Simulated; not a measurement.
## AlGaN₂: a failed or faulty run and its cure

System: AlGaN₂ (Cm, 4 atoms in the cell).
Method of run 1: DFT, PBEsol, plane waves, PAW.

The structure derives from a Materials Project entry. Text and figures count atoms from 1; the logs count them from 0 in places.

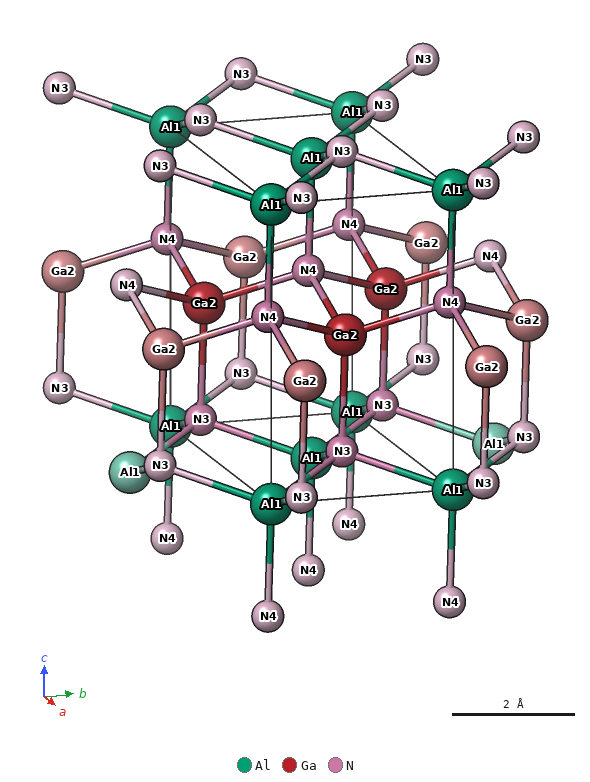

Figure 1. The structure as given in the input (ball-and-stick view of the cell 2 times as large as that of the calculation, set on its symmetry axes, seen slightly off an axis; neighbours outside the cell are drawn fainter; atoms are numbered from 1 in the order of the input). Near neighbours in the crystal (not all of them lie inside the picture): Al has 4 N at 1.70 to 1.99 Å; Ga has 4 N at 1.83 to 2.10 Å; N has 3 Al at 1.70 to 1.99 Å and 1 Ga at 2.03 Å; N has 1 Al at 1.96 Å and 3 Ga at 1.83 to 2.10 Å.

## Input file, run 1
```yaml
crystal:
  lattice:
    - [3.1452826441, 0.0, 0.0]
    - [-1.572641322, 2.7238946719, 0.0]
    - [0.0, 0.0, 5.09689373]
  atoms:
    - { symbol: al, position: [0.0, 0.0, 0.99926377] }
    - { symbol: Ga, position: [0.6666666667, 0.3333333333, 0.49717421] }
    - { symbol: "N", position: [0.5966522336, 0.2983261168, 0.0999845172] }
    - { symbol: "N", position: [-0.070014433, -0.0350072165, 0.6163392672] }
basis:
  ecutwfc: 420
kpoints:
  mp_grid: { grid: [9, 9, 6] }
hamiltonian:
  xc: pbesol
scf:
  occupations: { method: gaussian, width: 0.05 }
  max_iter: 100
output:
  forces: true
  eigenvalues: true
  stress: true
```

Launched with:
```bash
dft run input.yaml --threads 1 --pin off --max-ram 1228MiB --backend cpu --events-out ev --progress --plain --runs-dir out
```

Hardware: 1 CPU thread, shared host.

## Output (run 1)
```
Error: YAML parse error: error: line 7 column 17: `al` is not an element symbol (H … Og, case-exact)
 --> <input>:7:17
  |
5 |     - [0.0, 0.0, 5.09689373]
6 |   atoms:
7 |     - { symbol: al, position: [0.0, 0.0, 0.99926377] }
  |                 ^ `al` is not an element symbol (H … Og, case-exact)
8 |     - { symbol: Ga, position: [0.6666666667, 0.3333333333, 0.49717421] }
9 |     - { symbol: "N", position: [0.5966522336, 0.2983261168, 0.0999845172] }
  |
```

What went wrong, and how is the input to be mended?

Answer. This input holds a deliberate fault: an unknown element (`crystal.atoms[0].symbol`). The program refused the input: “YAML parse error: error: line 7 column 17: `al` is not an element symbol (H … Og, case-exact) --> <input>:7:17 | 5 | - [0.0, 0.0, 5.09689373] 6 | atoms: 7 | - { symbol: al, position: [0.0, 0.0, 0.99926377] } | ^ `al` is not an element symbol (H … Og, case-exact) 8 | - { symbol: Ga, position: [0.6666666667, …”

A run of the same system that converges differs from this input as follows (lines with − go, lines with + come):
```diff
-    - { symbol: al, position: [0.0, 0.0, 0.99926377] }
+    - { symbol: Al, position: [0.0, 0.0, 0.99926377] }
-  max_iter: 100
```

## Output, shortened to warnings, some set-up lines, iterations and results (run 2)
```
Basis set: ecut = 420 eV, 845 PW (Γ), exchange–correlation on 48×48×72 points (8 copies of the dense FFT grid, shifted against one another)
Symmetry: 2 space group operations
k-points: 140 of 486 (time reversal used)
Initial density: superposition of atomic densities (neutral atoms: chi_scale 0, normalization atom), corrected by the library's trained network
[...]
SCF iter   1: F=—  HF=-5028.169007 eV  |F-HF|=—  |Δ(HF+E_count)|=         —  Δρ=1.14e-2  dr2=5.88e-2  ethr=1.77e-3  ⟨swp⟩=5.2  Hψ=11940  notcnv=0
SCF iter   2: F=—  HF=-5028.152848 eV  |F-HF|=—  |Δ(HF+E_count)|=   1.62e-2  Δρ=1.90e-3  dr2=2.05e-3  ethr=2.26e-4  ⟨swp⟩=2.7  Hψ=4922  notcnv=0
SCF iter   3: F=—  HF=-5028.152322 eV  |F-HF|=—  |Δ(HF+E_count)|=   5.27e-4  Δρ=6.65e-4  dr2=1.08e-4  ethr=7.90e-6  ⟨swp⟩=2.0  Hψ=3206  notcnv=0
SCF iter   4: F=—  HF=-5028.152316 eV  |F-HF|=—  |Δ(HF+E_count)|=   5.39e-6  Δρ=1.62e-4  dr2=8.07e-6  ethr=4.16e-7  ⟨swp⟩=2.2  Hψ=4271  notcnv=0
SCF iter   5: F=—  HF=-5028.152233 eV  |F-HF|=—  |Δ(HF+E_count)|=   8.36e-5  Δρ=4.92e-5  dr2=5.33e-7  ethr=3.10e-8  ⟨swp⟩=2.0  Hψ=4200  notcnv=0
SCF iter   6: F=-5028.152233 eV  HF=-5028.152233 eV  |F-HF|=5.25e-8  |Δ(HF+E_count)|=   6.59e-8  Δρ=8.83e-6  dr2=6.91e-8  ethr=3.85e-10  ⟨swp⟩=5.1  Hψ=11323  notcnv=0
SCF 1 converged in 6 iterations: F = -5028.152233 eV  dr2 = 6.91e-8
SCF converged after 6 iterations
Free energy (F): -5028.152233 eV
Harris-Foulkes:  -5028.152233 eV  (|F-HF|=5.25e-8)
Internal energy: -5028.152233 eV  (E = F + TS)
E sigma→0 (E₀):  -5028.152233 eV
Fermi energy:    9.970546 eV
--- Per-component energies (eV) ---
  E_band       = -1.866286
  E_kinetic    = 406.515938
  E_local      = -2567.093134  (includes V_loc(G=0)·N_el)
  E_nonlocal   = 531.562634
  E_hartree    = 1164.398530
  E_xc         = -228.688896
  E_vxc        = -241.689026  (∫ρ·V_xc dr)
  E_paw        = -2653.568300  (= ΣΔE_a)
  E_vpaw       = -459.957432  (= ΣTr[D̂ρ^β])
  E_aug_tail   = 0.000043  (compensation charges beyond the density's cutoff)
  E_ewald      = -1682.217363
  E_core_change = 0.938314  (= ΣΔE_core)
  E_smearing   = -0.000000  (= −TS)
  E_closure    = -0.000000  (closes the sum)
  Σ components = -5028.152233   (vs F -5028.152233, Δ=0.00e0)
--- Forces (eV/Å), atoms counted from 1 ---
  atom   1  Al    -3.69956098    -2.13594253    -1.29489719
  atom   2  Ga    -1.78646748    -1.03141748    -1.04898807
  atom   3  N      3.68262630     2.12616528     1.31373876
  atom   4  N      1.80340930     1.04119884     1.03002095
  max |Σ_I F_I| component: 1.26e-4 eV/Å
--- Stress (GPa, compression-positive) ---
       10.576826       2.206332       6.923212
        2.206332       8.029173       3.997118
        6.923226       3.997127      -2.661735
  P = ⅓ Tr σ = 5.3148 GPa (53.148 kbar)
```

## The two runs side by side

```tsv
quantity	run 1	run 2
outcome	refused	converged
free energy per atom (eV)	–	−1257.0381
gap on the mesh (eV)	–	2.50
pressure (GPa)	–	5.31
volume per atom (Å³)	–	10.92
largest force (eV/Å)	–	4.464
SCF iterations	–	6
irreducible k-points	–	140
plane waves at Γ	–	845
```
